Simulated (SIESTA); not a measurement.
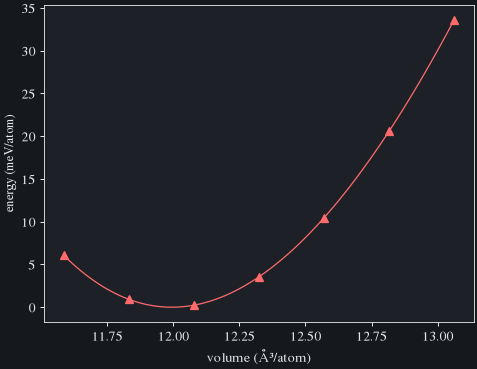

The figure shows the energy against volume for MgZnO₂, space group P3m1 (No. 156).

Starting cell:
```yaml
crystal:
  lattice:
    - [3.30570, 0.00000, 0.00000]
    - [-1.65285, 2.86282, 0.00000]
    - [0.00000, 0.00000, 5.20910]
  atoms:
    - { symbol: Zn, position: [0.66667, 0.33333, 0.00318] }
    - { symbol: Mg, position: [0.33333, 0.66667, 0.49674] }
    - { symbol: O, position: [0.66667, 0.33333, 0.38934] }
    - { symbol: O, position: [0.33333, 0.66667, 0.88273] }
```

How it was computed, with SIESTA 5.4.2: DFT in numerical atomic orbitals with pseudopotentials, no spin polarisation; energies at scaled volumes of the given cell, shape and fractions fixed, counted from the fit's minimum, third-order Birch-Murnaghan fit. Level: PBEsol.

| setting | value |
| --- | --- |
| k mesh | 9×9×5 |
| occupations | Fermi–Dirac |
| smearing width | 0.05 eV |
| potentials | PseudoDojo 0.4 standard, converted to PSML, two zetas on semicore shells |
| program settings | basis DZP, mesh cutoff 800 Ry |

This calculation gives: equilibrium volume 11.99 Å³/atom and bulk modulus 132 GPa.

Now the level changes from PBEsol to LDA. Predict the effect.

The equilibrium volume falls from 11.99 to 11.59 Å³/atom (−3.3 %) and the bulk modulus rises from 132 to 146 GPa (+11 %).

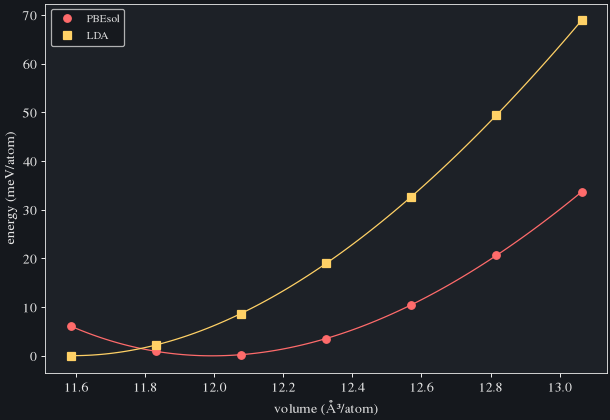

The two results together.

For PBEsol, limits of the calculation: mulliken charges of long orbitals; short basis over semicore shells; valence orbitals made in semicore potential; the atomic fractions, and in a volume scan the shape, are frozen while scaling, which makes layered, chain and framework solids too stiff.

For LDA, limits of the calculation: the fit and the printed pressures may not fully agree, or the minimum may lie near the end of the range; mulliken charges of long orbitals; short basis over semicore shells; valence orbitals made in semicore potential; the atomic fractions, and in a volume scan the shape, are frozen while scaling, which makes layered, chain and framework solids too stiff.

V0 and the bulk modulus come from third-order Birch–Murnaghan fits.

Wall time of the runs with 4 atoms in the input: LDA single point (7 runs), 32 to 36 s each; PBEsol single point (7 runs), 39 to 45 s each; LDA equation of state, 4 min; PBEsol equation of state, 5 min. They ran on one thread of Arm Neoverse V1 or Arm Neoverse V2. The times give a sense of scale, and aren't a controlled comparison. The hosts were shared, so the times are rough.
